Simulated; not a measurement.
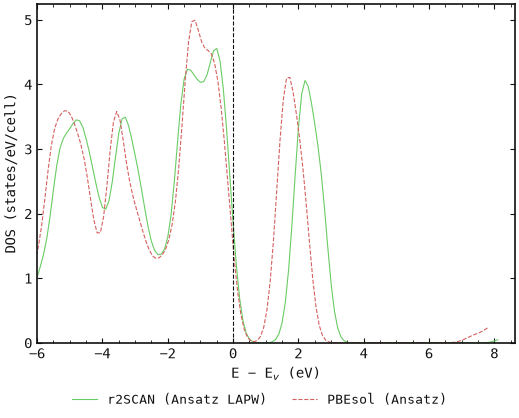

Total densities of states of NiO₂, space group R-3m, 3 atoms in the primitive cell (a = 2.804 Å, c = 20.923 Å (hexagonal axes)), by two methods on the same cell. The DOS curves are built from the levels of the k mesh with Gaussians 0.55 eV wide, which also blur the band edges; ripples of that width can come from the mesh. Each is counted from its own valence-band top.

Question: How do the methods compare?

Answer: r2SCAN (LAPW) gives a gap of 1.78 eV and PBEsol gives a gap of 1.25 eV. No single filled peak stands out in both curves.

Settings. r2SCAN (LAPW): all-electron LAPW, collinear spin, ferromagnetic start that ends with little or no moment, no spin-orbit coupling, 11×11×11 k mesh, Fermi-Dirac smearing of 0.05 eV. PBEsol: built-in PAW, collinear spin, random start that ends with little or no moment, no spin-orbit coupling, 11×11×11 k mesh, 420 eV cutoff, Fermi-Dirac smearing of 0.05 eV.

Gaps are the smallest over all k points computed. The two runs differ in basis as well. The cell is at −4 GPa in PBEsol and −4 GPa in r2SCAN (LAPW). LDA, GGA and most meta-GGA functionals understate gaps. The cell comes from a database of computed structures, and whether it is the stable form of this composition wasn't checked. PBEsol: odd divisions of the mesh miss points on the zone boundary, where band edges often lie, so the gap on the mesh can be too wide. PBEsol: the PAW data sets were made with another functional.

Wall time of the runs with 3 atoms in the input: PBEsol single point, 30 s on 2 threads of Intel Xeon at 2.5 GHz (Skylake/Cascade Lake); r2SCAN band structure, 60 s on 4 threads of Arm Neoverse V2. Launch command of the longer: `dft run input.yaml --threads 4 --pin off --max-ram 12288MiB --backend cpu --events-out ev --progress --plain --runs-dir out`. The times give a sense of scale, and aren't a controlled comparison. The hosts were shared with other jobs. The program was a development build.
